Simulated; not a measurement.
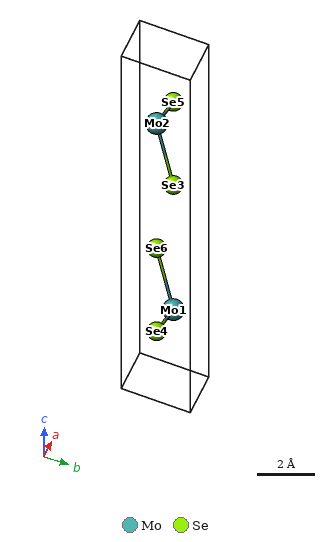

**Figure 1.** The input geometry of run 1 (ball-and-stick view of the cell of the calculation, seen at an oblique angle; atoms are numbered from 1 in the order of the input).

# What a change does: single-point calculation on MoSe2

System: MoSe2 (P6₃/mmc, 6 atoms in the cell).
Method of run 1: DFT PBE+D3(BJ), scalar-relativistic, plane waves, PAW, no spin polarisation.

The structure derives from an entry of the Crystallography Open Database. Text and figures count atoms from 1; the logs count them from 0 in places.

### Input file, run 1
```yaml
crystal:
  lattice:
    - [3.288, 0.0, 0.0]
    - [-1.644, 2.8474915276, 0.0]
    - [0.0, 0.0, 12.9]
  atoms:
    - { symbol: Mo, position: [0.3333333333, 0.6666666667, 0.25] }
    - { symbol: Mo, position: [0.6666666667, 0.3333333333, 0.75] }
    - { symbol: Se, position: [0.3333333333, 0.6666666667, 0.625] }
    - { symbol: Se, position: [0.6666666667, 0.3333333333, 0.125] }
    - { symbol: Se, position: [0.3333333333, 0.6666666667, 0.875] }
    - { symbol: Se, position: [0.6666666667, 0.3333333333, 0.375] }
basis:
  ecutwfc: 420
kpoints:
  mp_grid: { grid: [12, 12, 2] }
hamiltonian:
  xc: pbe
  dispersion: d3bj
scf:
  occupations: { method: gaussian, width: 0.02 }
output:
  forces: true
  stress: true
  eigenvalues: true
  populations: true
```

Command:
```bash
dft run input.yaml --threads 2 --pin off --max-ram 5120MiB --backend cpu --events-out ev --progress --plain --runs-dir out
```

Hardware: 2 threads of Arm Neoverse V2, 24 GiB of memory available, shared host.

### Output, shortened to warnings, some set-up lines, iterations and results (run 1)
```
Basis set: ecut = 420 eV, 2395 PW (Γ), exchange–correlation on 48×48×180 points (8 copies of the dense FFT grid, shifted against one another)
Symmetry: 24 space group operations
k-points: 38 of 288
Initial density: superposition of atomic densities (neutral atoms: chi_scale 0, normalization atom), corrected by the library's trained network
[...]
SCF iter   1: F=—  HF=-31795.025012 eV  |F-HF|=—  |Δ(HF+E_count)|=         —  Δρ=4.89e-3  dr2=7.79e-3  ethr=1.77e-3  ⟨swp⟩=6.4  Hψ=7563  notcnv=0  defer=1
SCF iter   2: F=—  HF=-31795.034067 eV  |F-HF|=—  |Δ(HF+E_count)|=   9.05e-3  Δρ=2.81e-3  dr2=2.43e-3  ethr=8.47e-6  ⟨swp⟩=2.0  Hψ=3545  notcnv=0  defer=75
SCF iter   3: F=—  HF=-31795.038120 eV  |F-HF|=—  |Δ(HF+E_count)|=   4.05e-3  Δρ=9.60e-4  dr2=1.73e-3  ethr=2.65e-6  ⟨swp⟩=2.1  Hψ=3157  notcnv=0  defer=75
SCF iter   4: F=—  HF=-31795.038109 eV  |F-HF|=—  |Δ(HF+E_count)|=   1.11e-5  Δρ=1.13e-4  dr2=9.21e-6  ethr=1.88e-6  ⟨swp⟩=2.3  Hψ=2612  notcnv=0  defer=75
SCF iter   5: F=—  HF=-31795.038103 eV  |F-HF|=—  |Δ(HF+E_count)|=   6.72e-6  Δρ=3.48e-5  dr2=1.66e-6  ethr=1.00e-8  ⟨swp⟩=2.1  Hψ=3627  notcnv=0  defer=75
SCF iter   6: F=—  HF=-31795.038104 eV  |F-HF|=—  |Δ(HF+E_count)|=   1.28e-6  Δρ=9.28e-6  dr2=2.65e-7  ethr=1.81e-9  ⟨swp⟩=2.0  Hψ=2723  notcnv=0  defer=75
SCF iter   7: F=-31795.038104 eV  HF=-31795.038104 eV  |F-HF|=1.94e-8  |Δ(HF+E_count)|=   1.02e-7  Δρ=2.93e-6  dr2=2.07e-8  ethr=1.09e-10  ⟨swp⟩=8.6  Hψ=8417  notcnv=0
SCF 1 converged in 7 iterations: F = -31795.038104 eV  dr2 = 2.07e-8
SCF converged after 7 iterations
Free energy (F): -31795.038104 eV
Harris-Foulkes:  -31795.038104 eV  (|F-HF|=1.94e-8)
Internal energy: -31795.038104 eV  (E = F + TS)
E sigma→0 (E₀):  -31795.038104 eV
Fermi energy:    13.031014 eV
--- Per-component energies (eV) ---
  E_band       = -1628.653065
  E_kinetic    = 1365.637123
  E_local      = -12145.325322  (includes V_loc(G=0)·N_el)
  E_nonlocal   = -2095.764352
  E_hartree    = 5758.083844
  E_xc         = -788.295025
  E_vxc        = -856.830228  (∫ρ·V_xc dr)
  E_paw        = -14048.187052  (= ΣΔE_a)
  E_vpaw       = 587.478817  (= ΣTr[D̂ρ^β])
  E_aug_tail   = -0.002290  (compensation charges beyond the density's cutoff)
  E_ewald      = -9838.366413
  E_disp       = -2.818617  (pairwise vdW)
  E_smearing   = -0.000000  (= −TS)
  E_closure    = 0.000000  (closes the sum)
  Σ components = -31795.038104   (vs F -31795.038104, Δ=0.00e0)
--- Forces (eV/Å), atoms counted from 1 ---
  atom   1  Mo    -0.00000000    -0.00000000     0.00000000
  atom   2  Mo     0.00000000     0.00000000    -0.00000000
  atom   3  Se     0.00000000     0.00000000    -1.10112325
  atom   4  Se     0.00000000    -0.00000000    -1.10112325
  atom   5  Se     0.00000000     0.00000000     1.10112325
  atom   6  Se     0.00000000    -0.00000000     1.10112325
  max |Σ_I F_I| component: 2.14e-17 eV/Å
--- Stress (GPa, compression-positive) ---
        2.429896       0.000000      -0.000000
       -0.000000       2.429896      -0.000000
       -0.000000      -0.000000       7.886938
  P = ⅓ Tr σ = 4.2489 GPa (42.489 kbar)
--- Löwdin populations: 6 sites ---
  site symbol       q [e]
     0     Mo     13.7916
     1     Mo     13.7916
     2     Se     16.0185
     3     Se     16.0185
     4     Se     16.0185
     5     Se     16.0185
  spilling = 0.003725 (of n_electrons = 92.000000)
```

Run 2 used a changed input.

### The two runs side by side

```csv
quantity,run 1,run 2
outcome,converged,converged
free energy per atom (eV),−5299.1730,−5299.1741
gap on the mesh (eV),0.89,0.89
pressure (GPa),4.25,4.56
largest force (eV/Å),1.101,1.097
SCF iterations,7,7
irreducible k-points,38,38
plane waves at Γ,2395,2395
wall time (shared host),6.5 s,5.8 s
```

What was changed in the input?

The change (lines with − go, lines with + come):
```diff
-  dispersion: d3bj
+  dispersion: d4
-  populations: true
```

The total energies belong to different models, so their difference says nothing on which is more stable or more accurate. The pressure goes from 4.25 to 4.56 GPa. The number of SCF iterations is the same.

### Output, shortened to warnings, some set-up lines, iterations and results (run 2)
```
Basis set: ecut = 420 eV, 2395 PW (Γ), exchange–correlation on 48×48×180 points (8 copies of the dense FFT grid, shifted against one another)
Symmetry: 24 space group operations
k-points: 38 of 288
Initial density: superposition of atomic densities (neutral atoms: chi_scale 0, normalization atom), corrected by the library's trained network
[...]
SCF iter   1: F=—  HF=-31795.031266 eV  |F-HF|=—  |Δ(HF+E_count)|=         —  Δρ=4.89e-3  dr2=7.79e-3  ethr=1.77e-3  ⟨swp⟩=6.4  Hψ=7563  notcnv=0  defer=1
SCF iter   2: F=—  HF=-31795.040321 eV  |F-HF|=—  |Δ(HF+E_count)|=   9.05e-3  Δρ=2.81e-3  dr2=2.43e-3  ethr=8.47e-6  ⟨swp⟩=2.0  Hψ=3545  notcnv=0  defer=75
SCF iter   3: F=—  HF=-31795.044374 eV  |F-HF|=—  |Δ(HF+E_count)|=   4.05e-3  Δρ=9.60e-4  dr2=1.73e-3  ethr=2.65e-6  ⟨swp⟩=2.1  Hψ=3157  notcnv=0  defer=37
SCF iter   4: F=—  HF=-31795.044363 eV  |F-HF|=—  |Δ(HF+E_count)|=   1.11e-5  Δρ=1.13e-4  dr2=9.21e-6  ethr=1.88e-6  ⟨swp⟩=2.3  Hψ=2612  notcnv=0  defer=37
SCF iter   5: F=—  HF=-31795.044356 eV  |F-HF|=—  |Δ(HF+E_count)|=   6.72e-6  Δρ=3.48e-5  dr2=1.66e-6  ethr=1.00e-8  ⟨swp⟩=2.1  Hψ=3626  notcnv=0  defer=37
SCF iter   6: F=—  HF=-31795.044357 eV  |F-HF|=—  |Δ(HF+E_count)|=   1.28e-6  Δρ=9.28e-6  dr2=2.66e-7  ethr=1.81e-9  ⟨swp⟩=2.0  Hψ=2723  notcnv=0  defer=37
SCF iter   7: F=-31795.044358 eV  HF=-31795.044358 eV  |F-HF|=1.96e-8  |Δ(HF+E_count)|=   1.01e-7  Δρ=2.93e-6  dr2=2.08e-8  ethr=1.09e-10  ⟨swp⟩=8.4  Hψ=8148  notcnv=0
SCF 1 converged in 7 iterations: F = -31795.044358 eV  dr2 = 2.08e-8
SCF converged after 7 iterations
Free energy (F): -31795.044358 eV
Harris-Foulkes:  -31795.044358 eV  (|F-HF|=1.96e-8)
Internal energy: -31795.044358 eV  (E = F + TS)
E sigma→0 (E₀):  -31795.044358 eV
Fermi energy:    13.031013 eV
--- Per-component energies (eV) ---
  E_band       = -1628.653092
  E_kinetic    = 1365.637126
  E_local      = -12145.325341  (includes V_loc(G=0)·N_el)
  E_nonlocal   = -2095.764362
  E_hartree    = 5758.083860
  E_xc         = -788.295026
  E_vxc        = -856.830229  (∫ρ·V_xc dr)
  E_paw        = -14048.187041  (= ΣΔE_a)
  E_vpaw       = 587.478810  (= ΣTr[D̂ρ^β])
  E_aug_tail   = -0.002290  (compensation charges beyond the density's cutoff)
  E_ewald      = -9838.366413
  E_disp       = -2.824871  (pairwise vdW)
  E_smearing   = -0.000000  (= −TS)
  E_closure    = 0.000000  (closes the sum)
  Σ components = -31795.044358   (vs F -31795.044358, Δ=0.00e0)
--- Forces (eV/Å), atoms counted from 1 ---
  atom   1  Mo    -0.00000000    -0.00000000    -0.00000000
  atom   2  Mo     0.00000000     0.00000000     0.00000000
  atom   3  Se     0.00000000     0.00000000    -1.09683402
  atom   4  Se     0.00000000    -0.00000000    -1.09683402
  atom   5  Se     0.00000000     0.00000000     1.09683402
  atom   6  Se     0.00000000    -0.00000000     1.09683402
  max |Σ_I F_I| component: 1.73e-17 eV/Å
--- Stress (GPa, compression-positive) ---
        2.732845       0.000000      -0.000000
        0.000000       2.732845       0.000000
       -0.000000       0.000000       8.216588
  P = ⅓ Tr σ = 4.5608 GPa (45.608 kbar)
```
